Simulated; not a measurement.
**VS2 (001): surface energy and levels**

Aim: for VS2, cut the (001) surface, relax it and get its surface energy and levels.

Program: an electronic-structure code. Level of theory: DFT PBE+D3(BJ), scalar-relativistic, plane waves, PAW. These are calculated values, not measurements.

2 further runs of the same task are left out: 2 set aside as unsound or not needed.

## Step 1: The system as given

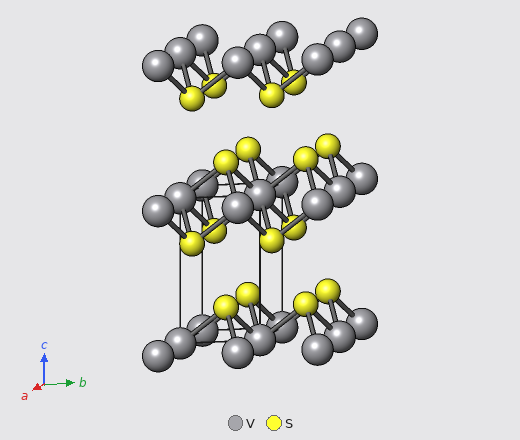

The starting structure, seen slightly off an axis (vanadium grey, sulfur yellow). 2×2×2 cells are drawn. Atoms on the faces are drawn again on the opposite ones.

As a file:

```
V S
1.0
     3.13957    0.00000    0.00000
    -1.56978    2.71895    0.00000
     0.00000    0.00000    5.60797
V S
1 2
Direct
  0.00000 0.00000 0.00000
  0.66667 0.33333 0.73845
  0.33333 0.66667 0.26155
```

It goes back to an entry of the Materials Project, which need not be the stable form.

This cell was relaxed beforehand with the same method: volume 15.96 Å³/atom, gap on the mesh none (metal).

## Step 2: Bulk reference on the slab's mesh

input.yaml reads:

```yaml
crystal:
  lattice:
    - [3.1395673892, 0.0, 0.0]
    - [-1.5697836946, 2.7189451159, 0.0]
    - [0.0, 0.0, 5.6079678907]
  atoms:
    - { symbol: V, position: [0.0, 0.0, 0.0] }
    - { symbol: S, position: [0.6666666667, 0.3333333333, 0.7384515235] }
    - { symbol: S, position: [0.3333333333, 0.6666666667, 0.2615484765] }
basis:
  ecutwfc: 420
kpoints:
  mp_grid: { grid: [12, 12, 6] }
hamiltonian:
  xc: pbe
  dispersion: d3bj
scf:
  occupations: { method: gaussian, width: 0.1 }
output:
  forces: true
  stress: true
  eigenvalues: true
```

Command:

```bash
$ dft run input.yaml --threads 1 --pin off --max-ram 2560MiB --backend cpu --events-out ev --progress --plain --runs-dir out
```

Output (excerpt; [...] marks lines left out):

```text
[...]
SCF converged after 7 iterations
Free energy (F): -4720.365311 eV
[...]
E sigma→0 (E₀):  -4720.359341 eV
Entropy (-TS):   -0.011938 eV (-3.979 meV/atom)
Fermi energy:    10.342861 eV
[...]
--- Forces (eV/Å), atoms counted from 1 ---
  atom   1  V      0.00000000    -0.00000000     0.00000000
  atom   2  S      0.00000000     0.00000000     0.00067331
  atom   3  S      0.00000000     0.00000000    -0.00067331
[...]
--- Stress (GPa, compression-positive) ---
        0.057664      -0.000000       0.000000
       -0.000000       0.057664       0.000000
        0.000000       0.000000       0.093754
  P = ⅓ Tr σ = 0.0697 GPa (0.697 kbar)
--- Band table (eV; the first three rows and the last of 100) ---
  k-point 0: bands = ["-54.3864", "-28.2105", "-28.2105", "-28.1580", "-4.6666", "-2.7276", "3.6752", "7.4817", "7.4817", "9.9844", "10.1163", "10.2158", "10.2158", "10.8971", "10.8971", "13.5551", "13.5551"]
[...]
```

It took 3.5 s on 1 thread of Arm Neoverse V2, shared host; peak memory 0.35 GiB.

The bulk reference has the slab's in-plane cell, mesh and smearing. Its energy with the smearing taken to zero: -1573.4531 eV/atom.

## Step 3: Cutting the (001) slab

Miller indices refer to the conventional cell of the relaxed bulk, P-3m1 (No. 164): a = 3.140 Å, b = 3.140 Å, c = 5.608 Å, α = 90.00°, β = 90.00°, γ = 120.00°.

The slab is a (001) slab, 8.5 Å thick as cut, with 15 Å of vacuum; its outer planes are S (top) and S (bottom).

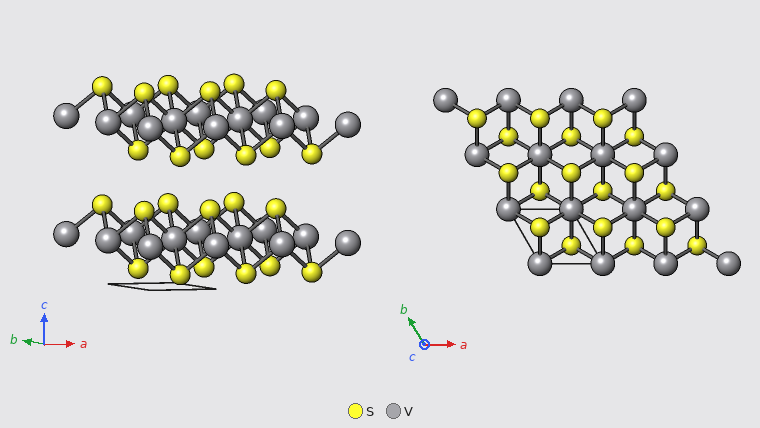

The slab as cut, seen from the side (left, normal up) and from above (right); sulfur yellow, vanadium grey. 3×3 surface cells are drawn (two deep in side views), with atoms on the cell's edges repeated; the outline under the slab is one cell, and the vacuum is left out.

## Step 4: The slab as cut, atoms at the bulk's places

The cell repeats along c, and a dipole correction in the vacuum removes the field between the copies.

input.yaml reads:

```yaml
crystal:
  lattice:
    - [3.1395673892, 0.0, 0.0]
    - [-1.5697836946, 2.7189451159, 0.0]
    - [0.0, 0.0, 23.5414788068]
  atoms:
    - { symbol: S, position: [0.6666666667, 0.3333333333, 0.3185866131] }
    - { symbol: V, position: [0.0, 0.0, 0.3808917669] }
    - { symbol: S, position: [0.3333333333, 0.6666666667, 0.4431969207] }
    - { symbol: S, position: [0.6666666667, 0.3333333333, 0.5568030793] }
    - { symbol: V, position: [0.0, 0.0, 0.6191082331] }
    - { symbol: S, position: [0.3333333333, 0.6666666667, 0.6814133869] }
basis:
  ecutwfc: 420
kpoints:
  mp_grid: { grid: [12, 12, 1] }
hamiltonian:
  xc: pbe
  dispersion: d3bj
scf:
  occupations: { method: gaussian, width: 0.1 }
output:
  forces: true
  stress: true
  eigenvalues: true
  write_density: true
  write_potential: true
  elf: true
  volumetric_format: npy
efield:
  axis: 3
  dipole_correction: true
```

Command:

```bash
$ dft run input.yaml --threads 1 --pin off --max-ram 2560MiB --backend cpu --events-out ev --progress --plain --runs-dir out
```

Output (excerpt; [...] marks lines left out):

```text
Warning: RAYON_NUM_THREADS=1 ignored (pool sized by the plan → 1); use --threads N
[...]
Pseudopotentials: kind: paw
Pseudopotential: S, paw, valence charge 6, recommended cutoff 420 eV (normal), S.paw
Pseudopotential: V, paw, valence charge 13, recommended cutoff 420 eV (normal), V.paw
Functional definition: PBE
[...]
Crystal: 6 atoms, lattice volume = 200.957 Å³
Basis set: ecut = 420 eV, 3883 PW (Γ), exchange–correlation on 48×48×320 points (8 copies of the dense FFT grid, shifted against one another)
Bands: 31, of which v1, the nominal top of the filled ones, is band 25 counted from 1 (24 counted from 0)
Symmetry: 6 space group operations
k-points: 19 of 144 (time reversal used)
[...]
SCF iter   1: F=—  HF=-9440.384690 eV  |F-HF|=—  |Δ(HF+E_count)|=         —  Δρ=3.23e-3  dr2=3.49e-2  ethr=1.77e-3  p=0.000 e·Å  D=4.48e-14 V/Å  ΔV_dip=-0.00 eV  dr2_dipole=3.62e-7  V_vac-E_F(+/−)=5.44/5.44 eV  ⟨swp⟩=8.1  Hψ=2856  notcnv=0
[...]
WARN: The input density's exchange-correlation potential varies sharply where the density is thin. Do not read a vacuum level from v_tot or v_xc, or from such a field of the output density. On a cell that repeats whose density bears no net charge and no dipole along the vacuum's axis use [...]
SCF converged after 7 iterations
Free energy (F): -9440.384486 eV
[...]
E sigma→0 (E₀):  -9440.373710 eV
Entropy (-TS):   -0.021551 eV (-3.592 meV/atom)
Fermi energy:    2.019798 eV
Dipole field:    D = 0.000009 V/Å  (p = 0.000010 e·Å, saw-weighted, corrected)
Work function:   Φ+ = 5.5152 eV   Φ− = 5.5154 eV
Levels:          The Fermi level and band energies are counted from a zero that moves with the ramp; work functions are not
[...]
--- Forces (eV/Å), atoms counted from 1 ---
  atom   1  S     -0.00000000     0.00000000    -0.24934755
  atom   2  V      0.00000000    -0.00000000     0.30024997
  atom   3  S     -0.00000000     0.00000000    -0.07277132
  atom   4  S      0.00000000     0.00000000     0.07276718
  atom   5  V     -0.00000000     0.00000000    -0.30024896
  atom   6  S      0.00000000     0.00000000     0.24935121
[...]
--- Stress (GPa, compression-positive) ---
        0.099908      -0.000000       0.000000
       -0.000000       0.099908       0.000000
        0.000000       0.000000       0.498281
  P = ⅓ Tr σ = 0.2327 GPa (2.327 kbar)
--- Band table (eV; the first three rows and the last of 19) ---
[...]
```

Run time: 11 s. Hardware: 1 thread of Arm Neoverse V2, shared host; peak memory 0.42 GiB.

Read from this run: work function 5.52 eV.

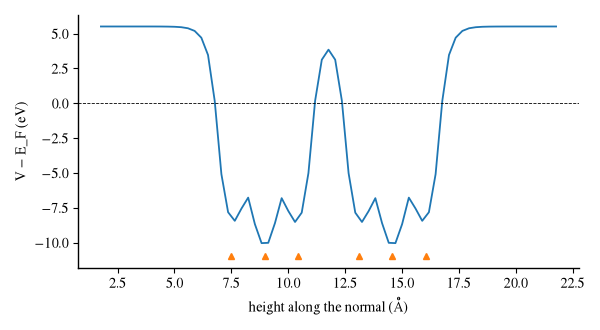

Plane-averaged electrostatic potential energy of an electron across the slab, counted from the Fermi level; triangles mark the atomic planes. The flat parts are the vacuum levels.

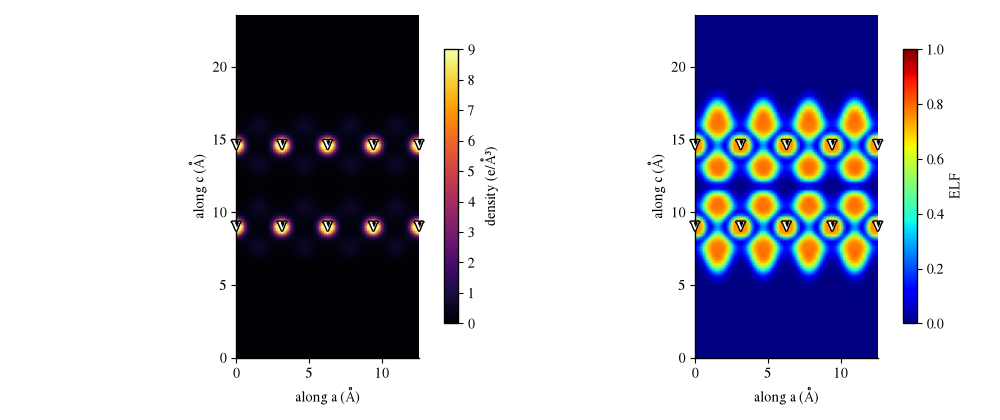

Density (left) and ELF (right) in a lattice plane of the grid's cell (edges 3.14 and 23.54 Å, at 0.000 of the third edge), which holds V. Only atoms in the plane are labelled; the density scale stops at 9.00 e/Å³. Both are smooth fields of the valence electrons: close to the nuclei they are not physical.

Outside the cores ELF peaks at 0.95 beside S, off the lines to its neighbours, 0.9 Å from S; 0.92 in the shell around S, 0.7 Å from S.

(Part 1 of 2 ends here.)
